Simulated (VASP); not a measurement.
System: TlBiTe₂, space group R-3m, 4 atoms in the primitive cell; a = 4.527 Å, c = 23.118 Å (hexagonal axes). Starting point: LDA, VASP PAW LDA potentials, release 64 (Bi_d_GW, Tl_d_GW, Te_GW), no spin polarisation, no spin-orbit coupling, 4×4×4 k mesh, 500 eV cutoff, Gaussian smearing of 0.01 eV (VASP 6.6.1). Many-body step: G0W0 with GW iterations 1, cutoff of the response function 120 eV, frequency points 50 and empty bands 408.

In LDA the smallest gap over these k points is 0.12 eV, with direct gaps of 0.25 eV at Γ, 0.37 eV at F and 2.03 eV at Z.

Q: What does G0W0 give?

A: Over the k points that were corrected, the smallest gap goes from 0.12 eV in LDA (Γ to F) to 0.88 eV in G0W0 (Γ to F), a change of +0.76 eV. Counted from the valence top, the lowest empty level moves by +0.74 eV at Γ, +0.76 eV at F and +0.80 eV at Z; over the 13 points that were corrected the shifts run from +0.74 to +0.94 eV: a spread of 0.20 eV on a mean of 0.81 eV, so one scissor shift describes this level only roughly. The top filled level also moves against the valence top, by −0.39 eV at L. The quasiparticle weight (renormalisation factor) lies between 0.82 and 0.83 for the top filled and first empty levels.

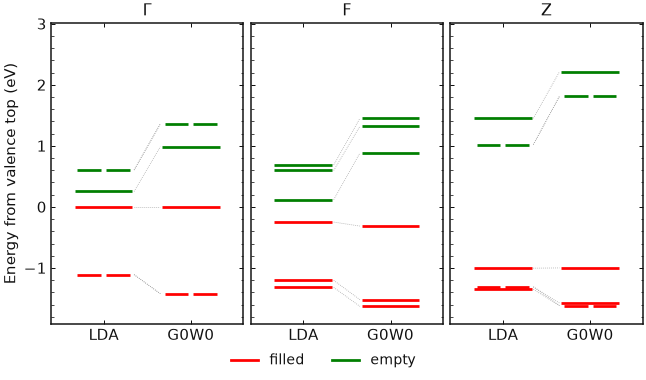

Levels at Γ, F and Z in LDA and in G0W0, each set counted from its own valence top. Degenerate partners of corrected states are drawn at the same energy. In reduced coordinates of the cell that was run, F is (0.5, 0.5, 0) and Z is (0.5, 0.5, 0.5).

```
k point  LDA direct gap (eV)  G0W0 direct gap (eV)
      Γ                 0.25                  0.99
      F                 0.37                  1.20
      Z                 2.03                  2.82
```

Bands, screening cutoff and mesh are small and nothing is extrapolated, so the quasiparticle values aren't converged. The cell's inner coordinates are idealised or old. Spin-orbit coupling is left out, which matters for Bi, Tl and Te. With spin-orbit coupling the bands at Γ invert, which makes this a topological insulator.

Cost: the VASP run behind this (4 atoms in its input) took 32 min of wall time on 4 MPI ranks of Intel Xeon 6975P-C (Granite Rapids). Command: `mpirun -np 4 vasp_std > vasp.out`. The host was shared with other jobs, which can slow a run.
